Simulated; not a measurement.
A series of calculations on Ti2C

### Relaxation

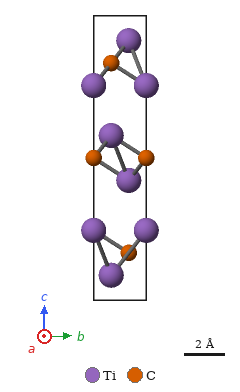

Solid Ti₂C (set up in R-3m), before the relaxation. A ball-and-stick model of the conventional cell (3 times the calculation's cell), seen along the a axis. Lengths and directions refer to the drawn axes.

Method: DFT PBEsol, scalar-relativistic, plane waves, PAW.

The input:
```yaml
crystal:
  lattice:
    - [1.540698181, 0.8895225095, 4.8137698526]
    - [-1.540698181, 0.8895225095, 4.8137698526]
    - [0.0, -1.779045019, 4.8137698526]
  atoms:
    - { symbol: Ti, position: [0.24549783, 0.24549783, 0.24549783] }
    - { symbol: Ti, position: [0.75450217, 0.75450217, 0.75450217] }
    - { symbol: C, position: [0.5, 0.5, 0.5] }
basis:
  ecutwfc: 420
kpoints:
  mp_grid: { grid: [18, 18, 18] }
hamiltonian:
  xc: pbesol
scf:
  occupations: { method: gaussian, width: 0.1 }
output:
  forces: true
  stress: true
  eigenvalues: true
relax:
  adjacent_minimum: "off"
  f_tol: 0.005
  max_steps: 80
  cell: { stress_tol: 0.05 }
```

Command:
```bash
dft run input.yaml --threads 1 --pin off --max-ram 2560MiB --backend cpu --events-out ev --progress --plain --runs-dir out
```

Predict the outcome.

Answer. Over 3 accepted moves (5 points after the start) the energy falls by 5.0 meV per atom. The largest force component goes from 0.2 to 0.00018 eV/Å. Pressure: −4.69 GPa at the start and −0.02 GPa at the end. The line search rejected the trial step at point 1 of the run, counted from 0. The SCF was repeated once at an unchanged geometry on a basis and grid sized afresh for the cell, which shifted the energy by 0.3 meV per atom at most. The largest moves relative to the cell, 0.005 Å, are those of Ti1 and Ti2. Ti1 goes along +c. C stays in place. The drawn cell changes as follows: a = b 3.081 → 3.053 Å (−0.9 %), c 14.441 → 14.318 Å (−0.9 %); the volume changes by −2.7 %. Some distances before and after: Ti1–Ti2 3.099 → 3.064 Å, Ti1–Ti1 3.081 → 3.053 Å, Ti1–Ti2 (another image) 2.889 → 2.871 Å, Ti1–C3 2.112 → 2.095 Å. The space group stays R-3m (No. 166). The run took 69 s on 1 thread of Intel(R) Xeon(R) 6975P-C (Granite Rapids), with other jobs on the host, peak memory 0.7 GiB.

The end point in the same view:

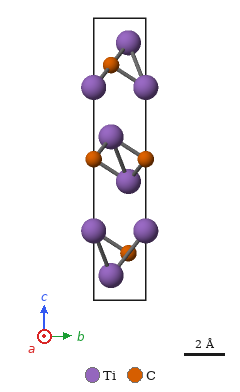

### Relaxation

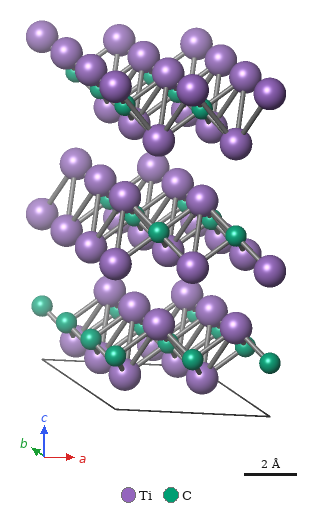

A slab of composition Ti2C (cut from the R-3m phase), before the relaxation. Style: ball-and-stick. Shown: the 2 × 3 repeat of the cell, outlined in the plane, without the vacuum, slightly off an axis.

Case: (0 0 1) slab, atoms relaxed. The slab is the (0 0 1) face of Ti2C.

These are results of DFT PBE, scalar-relativistic, plane waves, PAW, not measurements.

Input file:
```yaml
crystal:
  lattice:
    - [3.083514435, 0.0, 0.0]
    - [-1.5417572175, 2.6704018336, 0.0]
    - [0.0, 0.0, 26.9324291696]
  atoms:
    - { symbol: Ti, position: [0.3333333333, 0.6666666667, 0.2784746951] }
    - { symbol: C, position: [0.0, 0.0, 0.3207615447] }
    - { symbol: Ti, position: [0.6666666667, 0.3333333333, 0.3630483944] }
    - { symbol: Ti, position: [0.0, 0.0, 0.4577131503] }
    - { symbol: C, position: [0.6666666667, 0.3333333333, 0.5] }
    - { symbol: Ti, position: [0.3333333333, 0.6666666667, 0.5422868497] }
    - { symbol: Ti, position: [0.6666666667, 0.3333333333, 0.6369516056] }
    - { symbol: C, position: [0.3333333333, 0.6666666667, 0.6792384553] }
    - { symbol: Ti, position: [0.0, 0.0, 0.7215253049] }
basis:
  ecutwfc: 420
kpoints:
  mp_grid: { grid: [12, 12, 1] }
hamiltonian:
  xc: pbe
scf:
  occupations: { method: gaussian, width: 0.1 }
output:
  forces: true
  eigenvalues: true
  write_density: true
  write_potential: true
  elf: true
  volumetric_format: npy
relax:
  adjacent_minimum: "off"
  f_tol: 0.02
  max_steps: 60
efield:
  axis: 3
  dipole_correction: true
  ramp_width: 0.04
```

Command:
```bash
dft run input.yaml --threads 1 --pin off --max-ram 2560MiB --backend cpu --events-out ev --progress --plain --runs-dir out
```

Question: Where does the relaxation end?

Answer: Over 4 geometry steps the energy falls by 22.7 meV per cell of the calculation. Largest force component: 0.46 eV/Å at the start, 0.00086 eV/Å at the end. The largest moves relative to the layer's centre, 0.030 Å, are those of Ti1 and Ti9. Ti1 goes along the normal (+c). By element the largest moves are Ti 0.030 Å, C 0.022 Å. The lattice vectors keep their values. Some distances before and after: C8–Ti9 2.113 → 2.086 Å, C2–Ti3 2.113 → 2.135 Å, Ti3–Ti4 3.110 → 3.095 Å, Ti1–Ti3 2.891 → 2.881 Å. Bond angles that change, for instance: Ti7–C8–Ti9 180.0° → 177.9°. Cost: 69 s on 1 thread of Intel(R) Xeon(R) 6975P-C (Granite Rapids) (shared host), peak memory 0.57 GiB.

### Series

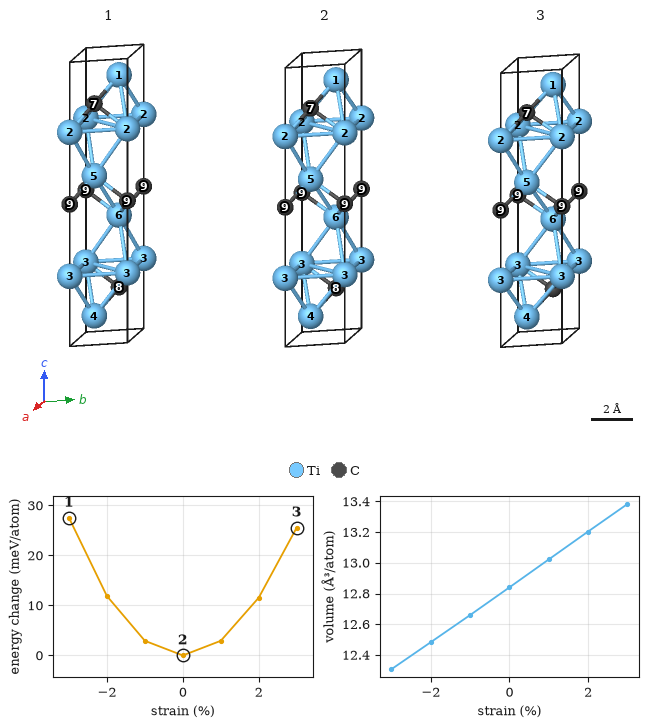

Members of a series of calculations on a crystal of Ti2C (set up in R-3m), marked on the first curve. A ball-and-stick model of the cell of the calculation, seen slightly off an axis.

All numbers below come from DFT PBEsol, scalar-relativistic, plane waves, PAW. (plane-wave cutoff 420 eV; k-point mesh 12 × 12 × 4; occupations gaussian; smearing width 0.1 eV; no spin polarisation)

> Which kind of strain is it, and how does the structure respond?

Biaxial strain in the a–b plane, c and atoms relaxed. 1 (strain −3.0 %): energy change 27.5 meV/atom, volume 12.31 Å³ per atom. 2 (strain 0.0 %): energy change 0.0 meV/atom, volume 12.84 Å³ per atom. 3 (strain 3.0 %): energy change 25.6 meV/atom, volume 13.38 Å³ per atom. The rest compares 1 with 3. The volume changes by +8.7 %, with a = b 2.961 → 3.144 Å (+6.2 %), c 14.586 → 14.067 Å (−3.6 %). Some distances before and after: Ti–Ti 2.961 → 3.144 Å, C–Ti 2.069 → 2.124 Å, Ti–Ti 2.892 → 2.857 Å.
